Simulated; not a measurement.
## Run report: YRu2Si2, geometry relaxation (part 2 of 2)

The same run, continued: YRu2Si2 (Immm, 10 atoms in the cell); DFT PBEsol, scalar-relativistic, plane waves, PAW, no spin polarisation; cutoff 420 eV, 8×8×4 k-mesh, Gaussian smearing of 0.1 eV. The structure derives from an entry of the Crystallography Open Database. It belongs to a series of runs on one base structure; here: uniaxial strain along a, b, c and atoms relaxed: -4.0 %.

Geometry of the input (Å; fractional positions):
```
3.9706  0.0000  0.0000
0.0000  4.1774  0.0000
0.0000  0.0000  9.6017
Y  0.0000  0.0000  0.0000
Y  0.5000  0.5000  0.5000
Si 0.0000  0.0000  0.3698
Si 0.5000  0.5000  0.1302
Si 0.5000  0.5000  0.8698
Si 0.0000  0.0000  0.6302
Ru 0.0000  0.5000  0.2523
Ru 0.5000  0.0000  0.2477
Ru 0.5000  0.0000  0.7523
Ru 0.0000  0.5000  0.7477
```

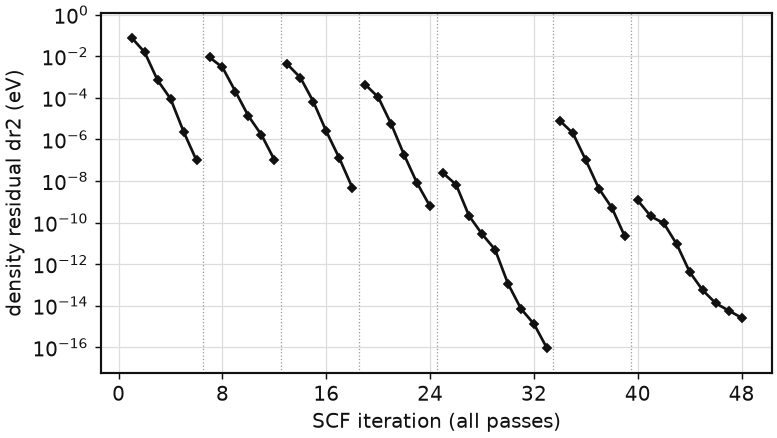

*Convergence of the self-consistent field: density residual dr2 against the SCF iteration. The dotted lines part the SCF passes of the relaxation: geometry steps, rejected trials and re-solves on a re-selected basis.*

The 7 passes take 6 to 9 iterations each, 48 in all.

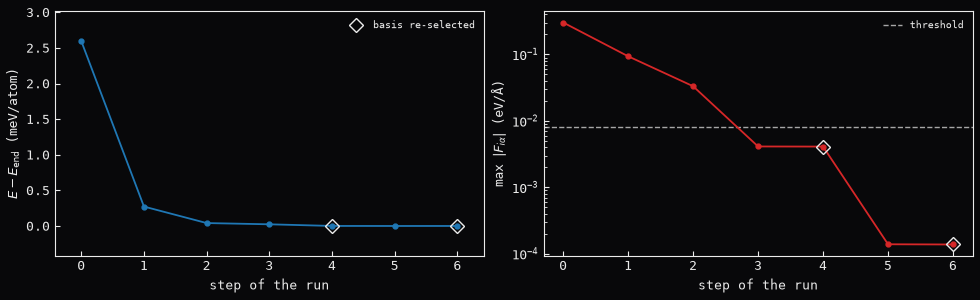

*Progress of the relaxation, step by step (the first geometry is step 0 here and step 1 in the log).*

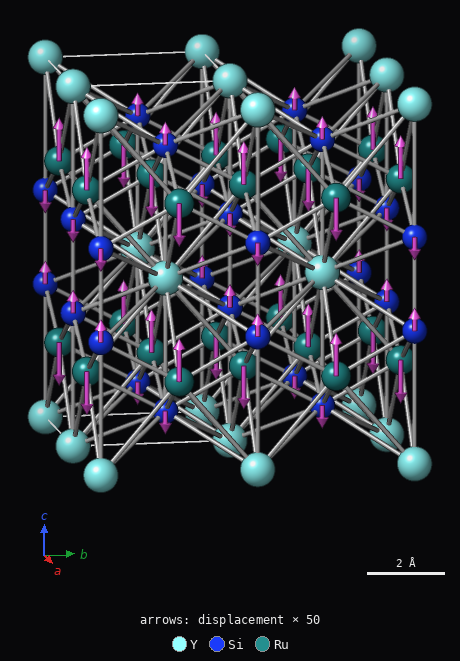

*The starting structure with the displacements (without the part carried along by the change of the cell) as pink arrows, magnified 50 times (ball-and-stick view of the cell of the calculation, repeated 2 × 2 × 1, seen slightly off an axis).*

The largest moves relative to the cell, 0.023 Å, are those of Ru7, Ru8, Ru9 and Ru10. Largest moves by element: Ru 0.023 Å, Si 0.013 Å. Y stays in place. The drawn cell changes as follows: a stays at 3.971 Å, b 4.177 → 4.183 Å (+0.1 %), c 9.602 → 9.658 Å (+0.6 %); the volume changes by +0.7 %. Among the contacts that change: Y1–Si3 3.551 → 3.584 Å, Y1–Ru10 3.199 → 3.229 Å, Si3–Ru8 2.306 → 2.328 Å, Si3–Si6 2.500 → 2.489 Å. The space group stays Immm (No. 71). Over 4 geometry steps the energy falls by 2.6 meV per atom. The largest force component goes from 0.3 to 0.00014 eV/Å. Pressure: 4.33 GPa at the start and 2.42 GPa at the end. The energy change given includes the shifts at the re-selections in mid-walk, which come without any move. A last SCF at the same geometry on a re-selected plane-wave basis shifts the energy by +0.0 meV per atom. (Atoms are counted from 1 in the order of the input.)

```
basis re-selected at this cell: Δ(F+E_penalty+E_count) = +2.138e-6 eV, ΔP = -0.000 GPa vs the last step (what re-selecting the basis moved, of the pressure what is left beyond the Pulay correction that the steps carried, after the strain that the cell walked since its last selection, with what the two solves' SCF thresholds leave and, on support functions, any second-order correction that the steps lacked; it is no measure of the basis error at this ecutwfc). This SCF's stress stands 1.67e-3 GPa from its target on what of the cell is left free (relax.cell.stress_tol is 1.50e-2 GPa) and its largest allowed force component is 1.38e-4 eV/Å (relax.f_tol is 8.00e-3 eV/Å): within both
SCF converged after 9 iterations
Free energy (F): -33351.307145 eV
Harris-Foulkes:  -33351.307145 eV  (|F-HF|=0.00e0)
Internal energy: -33351.275411 eV  (E = F + TS)
E sigma→0 (E₀):  -33351.291278 eV
Entropy (-TS):   -0.031734 eV (-3.173 meV/atom)
Fermi energy:    15.061278 eV
--- Per-component energies (eV) ---
  E_band       = -663.314885
  E_kinetic    = 2859.184596
  E_local      = -9128.521726  (includes V_loc(G=0)·N_el)
  E_nonlocal   = 1589.256986
  E_hartree    = 3293.158941
  E_xc         = -1333.737112
  E_vxc        = -1556.313597  (∫ρ·V_xc dr)
  E_paw        = -21143.544159  (= ΣΔE_a)
  E_vpaw       = -1013.238300  (= ΣTr[D̂ρ^β])
  E_aug_tail   = -0.000728  (compensation charges beyond the density's cutoff)
  E_ewald      = -9488.509181
  E_core_change = 1.436972  (= ΣΔE_core)
  E_smearing   = -0.031734  (= −TS)
  E_closure    = -0.000000  (closes the sum)
  Σ components = -33351.307145   (vs F -33351.307145, Δ=0.00e0)
--- Forces (eV/Å), atoms counted from 1 ---
  atom   1  Y      0.00000000    -0.00000000     0.00000000
  atom   2  Y      0.00000000     0.00000000     0.00000000
  atom   3  Si     0.00000000    -0.00000000    -0.00007192
  atom   4  Si     0.00000000     0.00000000     0.00007192
  atom   5  Si     0.00000000    -0.00000000    -0.00007192
  atom   6  Si     0.00000000     0.00000000     0.00007192
  atom   7  Ru     0.00000000    -0.00000000    -0.00013805
  atom   8  Ru     0.00000000    -0.00000000     0.00013805
  atom   9  Ru     0.00000000    -0.00000000    -0.00013805
  atom  10  Ru     0.00000000    -0.00000000     0.00013805
  max |Σ_I F_I| component: 2.60e-18 eV/Å
--- Stress (GPa, compression-positive) ---
        7.249794       0.000000       0.000000
        0.000000       0.000618       0.000000
        0.000000       0.000000       0.001670
  P = ⅓ Tr σ = 2.4174 GPa (24.174 kbar)
--- Band table (eV; the first three rows and the last of 75) ---
  k-point 0: bands = ["-56.8842", "-56.8842", "-56.8335", "-56.8335", "-27.1178", "-27.1177", "-27.1123", "-27.1122", "-27.0546", "-26.9645", "-26.9212", "-26.8684", "-26.8683", "-26.8556", "-26.8497", "-26.8292", "-26.8291", "-26.8230", "-7.0484", "-7.0448", "-6.9995", "-6.9959", "-6.9837", "-6.9594", "4.6632", "5.7867", "6.2389", "7.7115", "9.3175", "9.5068", "10.9590", "10.9675", "11.0689", "11.1500", "11.1992", "11.2701", "12.2001", "12.6173", "12.8495", "12.9539", "12.9541", "13.4246", "13.5059", "14.2729", "14.4073", "14.7530", "14.8811", "15.0326", "15.1869", "15.3092", "15.4185", "15.8841", "16.0636", "16.7641", "16.7810", "17.7178", "17.7365", "18.2145", "18.2912", "18.4911", "19.0843", "19.2239"]
  k-point 1: bands = ["-56.8842", "-56.8842", "-56.8335", "-56.8335", "-27.1178", "-27.1177", "-27.1123", "-27.1122", "-27.0465", "-26.9901", "-26.8961", "-26.8684", "-26.8683", "-26.8570", "-26.8488", "-26.8301", "-26.8292", "-26.8291", "-7.0479", "-7.0453", "-6.9990", "-6.9965", "-6.9801", "-6.9630", "4.7624", "5.4544", "6.5876", "7.5078", "9.4406", "9.5564", "10.9583", "10.9644", "11.0775", "11.1348", "11.2093", "11.2594", "12.2094", "12.6488", "12.7542", "13.0240", "13.0279", "13.3602", "13.4163", "13.7289", "14.6442", "14.8377", "15.1141", "15.1537", "15.1768", "15.3044", "15.6935", "15.7101", "15.7677", "16.7673", "16.7792", "17.3892", "17.8002", "18.1375", "18.4971", "18.7305", "19.0867", "19.3010"]
  k-point 2: bands = ["-56.8842", "-56.8842", "-56.8335", "-56.8335", "-27.1178", "-27.1178", "-27.1123", "-27.1123", "-27.0234", "-27.0234", "-26.8683", "-26.8683", "-26.8671", "-26.8671", "-26.8438", "-26.8438", "-26.8292", "-26.8292", "-7.0466", "-7.0466", "-6.9977", "-6.9977", "-6.9716", "-6.9716", "5.0439", "5.0439", "7.0737", "7.0737", "9.5814", "9.5814", "10.9594", "10.9594", "11.1029", "11.1029", "11.2341", "11.2341", "12.3396", "12.3396", "13.1390", "13.1390", "13.1940", "13.1940", "13.2144", "13.2144", "15.0569", "15.0569", "15.0726", "15.0726", "15.2736", "15.2736", "15.3698", "15.3698", "16.5958", "16.5958", "16.7739", "16.7739", "17.9623", "17.9623", "19.0023", "19.0023", "19.2337", "19.2337"]
  k-point 74: bands = ["-56.8585", "-56.8585", "-56.8585", "-56.8585", "-27.1751", "-27.1751", "-27.1558", "-27.1558", "-26.9296", "-26.9296", "-26.8869", "-26.8869", "-26.8867", "-26.8867", "-26.8212", "-26.8212", "-26.8198", "-26.8198", "-7.1215", "-7.1215", "-7.1120", "-7.1120", "-6.9458", "-6.9458", "6.2349", "6.2349", "8.4081", "8.4081", "9.9400", "9.9400", "9.9424", "9.9424", "12.0745", "12.0745", "12.1719", "12.1719", "12.4898", "12.4898", "12.5438", "12.5438", "12.7546", "12.7546", "13.0157", "13.0157", "13.1479", "13.1479", "14.2947", "14.2947", "14.4144", "14.4144", "14.5070", "14.5070", "14.6110", "14.6110", "17.2323", "17.2323", "17.3253", "17.3253", "18.6318", "18.6318", "19.5822", "19.5822"]
--- Relaxed structure (5 steps of the walk, 5 accepted, 2 SCFs on fresh bases) ---
  F+E_penalty+E_count = -33351.30714530 eV   max|allowed force component| = 1.380e-4 eV/Å   (the final SCF, on the basis selected at the relaxed cell)
  cell:  # Å, volume = 160.4006 Å³
    - [3.9706010064, 1.214689094986048e-128, 0.0]
    - [1.2779541520012754e-128, 4.182623599119071, 0.0]
    - [0.0, 0.0, 9.658306099741523]
  atoms:
    - { symbol: Y, position: [-1.586825196047596e-37, 3.376722746173914e-39, -3.387547059931882e-21] }
    - { symbol: Y, position: [0.5, 0.5, 0.49999999999999994] }
    - { symbol: Si, position: [-9.876210548535037e-37, 3.376722746173914e-39, 0.3711245526194753] }
    - { symbol: Si, position: [0.5, 0.5, 0.1288754473805246] }
    - { symbol: Si, position: [0.5, 0.5, 0.8711245526194754] }
    - { symbol: Si, position: [-9.876210548535037e-37, 3.376722746173914e-39, 0.6288754473805245] }
    - { symbol: Ru, position: [-3.734960200249341e-36, 0.5, 0.25472245520932574] }
    - { symbol: Ru, position: [0.5, -1.9134762228318844e-38, 0.24527754479067418] }
    - { symbol: Ru, position: [0.5, 3.376722746173914e-39, 0.7547224552093257] }
    - { symbol: Ru, position: [-1.6034039667525706e-36, 0.5, 0.7452775447906742] }
```

**Trajectory as extended XYZ (Å, eV, eV/Å), 7 frames, from step=1 to step=7**
```
10
Lattice="3.9706 0.0000 0.0000 0.0000 4.1774 0.0000 0.0000 0.0000 9.6017" Properties=species:S:1:pos:R:3:forces:R:3 step=1 energy=-33351.28117 pressure_GPa=4.33
Y     0.0000    0.0000    0.0000    0.0000   0.0000   0.0000
Y     1.9853    2.0887    4.8008    0.0000   0.0000   0.0000
Si    0.0000    0.0000    3.5509    0.0000   0.0000   0.2600
Si    1.9853    2.0887    1.2499    0.0000   0.0000  -0.2600
Si    1.9853    2.0887    8.3517    0.0000   0.0000   0.2600
Si    0.0000    0.0000    6.0508    0.0000   0.0000  -0.2600
Ru    0.0000    2.0887    2.4225    0.0000   0.0000   0.3028
Ru    1.9853    0.0000    2.3783    0.0000   0.0000  -0.3028
Ru    1.9853    0.0000    7.2234    0.0000   0.0000   0.3028
Ru    0.0000    2.0887    7.1791    0.0000   0.0000  -0.3028
10
Lattice="3.9706 0.0000 0.0000 0.0000 4.1934 0.0000 0.0000 0.0000 9.6517" Properties=species:S:1:pos:R:3:forces:R:3 step=2 energy=-33351.30442 pressure_GPa=2.32
Y     0.0000    0.0000    0.0000    0.0000   0.0000   0.0000
Y     1.9853    2.0967    4.8258    0.0000   0.0000   0.0000
Si    0.0000    0.0000    3.5747    0.0000   0.0000   0.0939
Si    1.9853    2.0967    1.2512    0.0000   0.0000  -0.0939
Si    1.9853    2.0967    8.4005    0.0000   0.0000   0.0939
Si    0.0000    0.0000    6.0770    0.0000   0.0000  -0.0939
Ru    0.0000    2.0967    2.4557    0.0000   0.0000   0.0678
Ru    1.9853    0.0000    2.3701    0.0000   0.0000  -0.0678
Ru    1.9853    0.0000    7.2816    0.0000   0.0000   0.0678
Ru    0.0000    2.0967    7.1959    0.0000   0.0000  -0.0678
10
Lattice="3.9706 0.0000 0.0000 0.0000 4.1843 0.0000 0.0000 0.0000 9.6581" Properties=species:S:1:pos:R:3:forces:R:3 step=3 energy=-33351.30674 pressure_GPa=2.43
Y     0.0000    0.0000    0.0000    0.0000   0.0000   0.0000
Y     1.9853    2.0921    4.8290    0.0000   0.0000   0.0000
Si    0.0000    0.0000    3.5819    0.0000   0.0000   0.0333
Si    1.9853    2.0921    1.2471    0.0000   0.0000  -0.0333
Si    1.9853    2.0921    8.4110    0.0000   0.0000   0.0333
Si    0.0000    0.0000    6.0761    0.0000   0.0000  -0.0333
Ru    0.0000    2.0921    2.4612    0.0000   0.0000  -0.0064
Ru    1.9853    0.0000    2.3679    0.0000   0.0000   0.0064
Ru    1.9853    0.0000    7.2902    0.0000   0.0000  -0.0064
Ru    0.0000    2.0921    7.1969    0.0000   0.0000   0.0064
10
Lattice="3.9706 0.0000 0.0000 0.0000 4.1826 0.0000 0.0000 0.0000 9.6591" Properties=species:S:1:pos:R:3:forces:R:3 step=4 energy=-33351.30691 pressure_GPa=2.41
Y     0.0000    0.0000    0.0000    0.0000   0.0000   0.0000
Y     1.9853    2.0913    4.8295    0.0000   0.0000   0.0000
Si    0.0000    0.0000    3.5844    0.0000   0.0000   0.0041
Si    1.9853    2.0913    1.2451    0.0000   0.0000  -0.0041
Si    1.9853    2.0913    8.4140    0.0000   0.0000   0.0041
Si    0.0000    0.0000    6.0746    0.0000   0.0000  -0.0041
Ru    0.0000    2.0913    2.4606    0.0000   0.0000  -0.0029
Ru    1.9853    0.0000    2.3689    0.0000   0.0000   0.0029
Ru    1.9853    0.0000    7.2902    0.0000   0.0000  -0.0029
Ru    0.0000    2.0913    7.1985    0.0000   0.0000   0.0029
10
Lattice="3.9706 0.0000 0.0000 0.0000 4.1826 0.0000 0.0000 0.0000 9.6591" Properties=species:S:1:pos:R:3:forces:R:3 step=5 energy=-33351.30714 pressure_GPa=2.41
Y     0.0000    0.0000    0.0000    0.0000   0.0000   0.0000
Y     1.9853    2.0913    4.8295    0.0000   0.0000   0.0000
Si    0.0000    0.0000    3.5844    0.0000   0.0000   0.0041
Si    1.9853    2.0913    1.2451    0.0000   0.0000  -0.0041
Si    1.9853    2.0913    8.4140    0.0000   0.0000   0.0041
Si    0.0000    0.0000    6.0746    0.0000   0.0000  -0.0041
Ru    0.0000    2.0913    2.4606    0.0000   0.0000  -0.0029
Ru    1.9853    0.0000    2.3689    0.0000   0.0000   0.0029
Ru    1.9853    0.0000    7.2902    0.0000   0.0000  -0.0029
Ru    0.0000    2.0913    7.1985    0.0000   0.0000   0.0029
10
Lattice="3.9706 0.0000 0.0000 0.0000 4.1826 0.0000 0.0000 0.0000 9.6583" Properties=species:S:1:pos:R:3:forces:R:3 step=6 energy=-33351.30715 pressure_GPa=2.42
Y     0.0000    0.0000    0.0000    0.0000   0.0000   0.0000
Y     1.9853    2.0913    4.8292    0.0000   0.0000   0.0000
Si    0.0000    0.0000    3.5844    0.0000   0.0000  -0.0001
Si    1.9853    2.0913    1.2447    0.0000   0.0000   0.0001
Si    1.9853    2.0913    8.4136    0.0000   0.0000  -0.0001
Si    0.0000    0.0000    6.0739    0.0000   0.0000   0.0001
Ru    0.0000    2.0913    2.4602    0.0000   0.0000  -0.0001
Ru    1.9853    0.0000    2.3690    0.0000   0.0000   0.0001
Ru    1.9853    0.0000    7.2893    0.0000   0.0000  -0.0001
Ru    0.0000    2.0913    7.1981    0.0000   0.0000   0.0001
10
Lattice="3.9706 0.0000 0.0000 0.0000 4.1826 0.0000 0.0000 0.0000 9.6583" Properties=species:S:1:pos:R:3:forces:R:3 step=7 energy=-33351.30714 pressure_GPa=2.42
Y     0.0000    0.0000    0.0000    0.0000   0.0000   0.0000
Y     1.9853    2.0913    4.8292    0.0000   0.0000   0.0000
Si    0.0000    0.0000    3.5844    0.0000   0.0000  -0.0001
Si    1.9853    2.0913    1.2447    0.0000   0.0000   0.0001
Si    1.9853    2.0913    8.4136    0.0000   0.0000  -0.0001
Si    0.0000    0.0000    6.0739    0.0000   0.0000   0.0001
Ru    0.0000    2.0913    2.4602    0.0000   0.0000  -0.0001
Ru    1.9853    0.0000    2.3690    0.0000   0.0000   0.0001
Ru    1.9853    0.0000    7.2893    0.0000   0.0000  -0.0001
Ru    0.0000    2.0913    7.1981    0.0000   0.0000   0.0001
```

Timing: the PBEsol cell relaxation behind this (10 atoms in its input) needed 11 min of wall time on one thread of Arm Neoverse N1, with a peak memory of 0.79 GiB. The command was `dft run input.yaml --threads 1 --pin off --max-ram 2560MiB --backend cpu --events-out ev --progress --plain --runs-dir out`. The host was shared with other jobs. The program was a development build.
